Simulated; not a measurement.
System: TiAl, space group P4/mmm (No. 123).

Starting cell:
```xyz
2
Lattice="2.8098 0.0000 0.0000 0.0000 2.8098 0.0000 0.0000 0.0000 4.0658" Properties=species:S:1:pos:R:3 pbc="T T T"
Ti    1.4049    1.4049    2.0329
Al    0.0000    0.0000    0.0000
```

One of the inputs:
```
crystal:
  lattice:
    - [2.8098424331, 0.0, 0.0]
    - [0.0, 2.8098424331, 0.0]
    - [0.1829595284, 0.0, 4.0657672969]
  atoms:
    - { symbol: Ti, position: [0.5, 0.5, 0.5] }
    - { symbol: Al, position: [0.0, 0.0, 0.0] }
basis:
  ecutwfc: 500
kpoints:
  mp_grid: { grid: [18, 18, 14] }
hamiltonian:
  xc: r2scan
scf:
  occupations: { method: gaussian, width: 0.1 }
output:
  forces: true
  stress: true
  eigenvalues: true
```

Run as:
```bash
dft run input.yaml --threads 1 --pin off --max-ram 2560MiB --backend cpu --events-out ev --progress --plain --runs-dir out
```

Method: energy, stress and cell of a relaxed crystal along a series of strains, atoms and what the cell freedom names relaxed within the symmetry; plane waves with PAW datasets, Γ-centred k mesh; energies extrapolated to zero smearing. Level: r2SCAN, no spin polarisation.

wave cutoff 500 eV; k mesh 18×18×14; occupations Gaussian; smearing width 0.1 eV; strain kind shear ca; cell freedom cell held, c moved along a by strain times its height.

Describe the result: the energy change against strain. The strain takes the values 0.0, 1.5, 3.0, 4.5, 6.0, 9.0 %.

The energy change rises from 0.00 meV/atom at strain 0.0 % to 49.96 meV/atom at 9.0 %. The solid is metallic at every point.

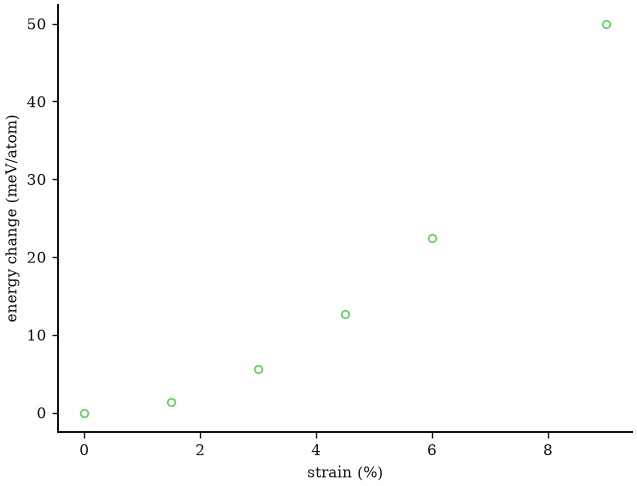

Timing: 6 timed runs behind this (r2SCAN single point; inputs of 2 atoms) needed 25 to 88 s of wall time each (median 79 s), on one thread of Arm Neoverse V1. The hosts were shared, so the times are rough. The program was a development build.
